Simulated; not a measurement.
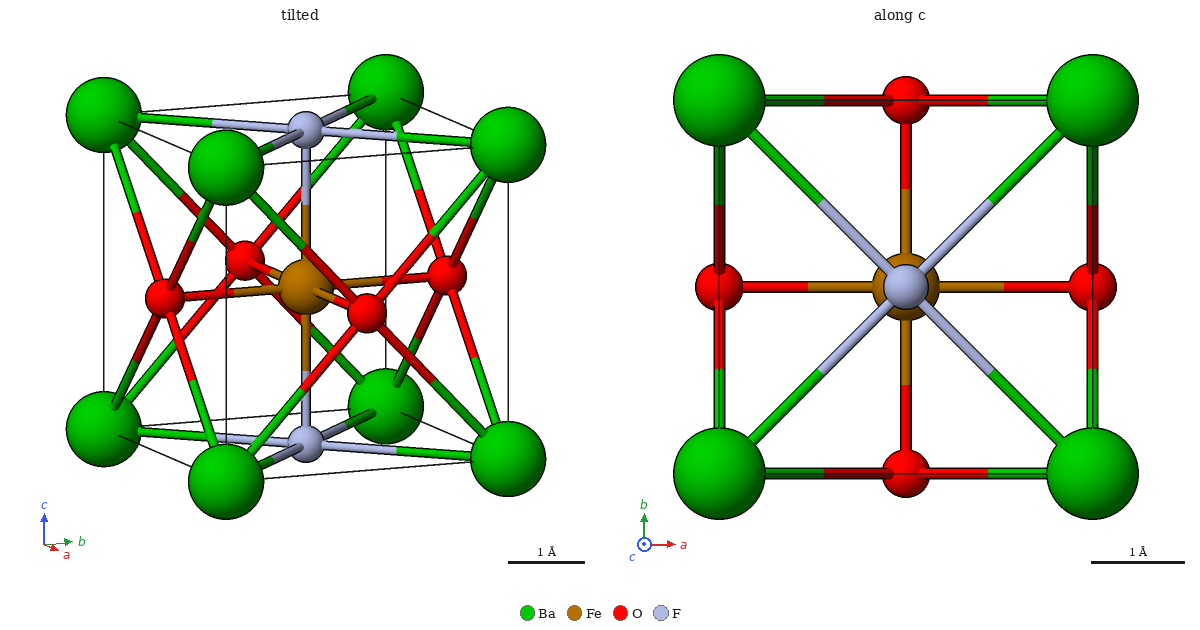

View slightly off an axis and along the c axis, drawn as a ball-and-stick model. Atoms at the boundary of the conventional unit cell (the box) are drawn once for each face, edge or corner they touch.

Lattice: a = 4.054 Å, b = 4.054 Å, c = 4.218 Å, α = 90.00°, β = 90.00°, γ = 90.00°.

Connected in the drawing: Ba–F up to 3.54 Å, Ba–O up to 3.65 Å, F–Fe up to 2.46 Å, Fe–O up to 2.55 Å (cut-off distances).

> Formula?

BaFeO₂F. The cell holds 1 Ba, 1 Fe, 2 O, 1 F, counting shared atoms by their share.

> Give the coordination environment of Fe.

Each Fe has four O and two F in an octahedral arrangement (about 2.0 Å to O, 2.1 Å to F).

> How do the bonded atoms link up through the crystal?

The bonds build a three-dimensional framework.

Source of the structure: a structure listed in the Materials Project. Earlier steps of the study may have refined or changed the cell and positions. It was set up as input for a calculation with the program.
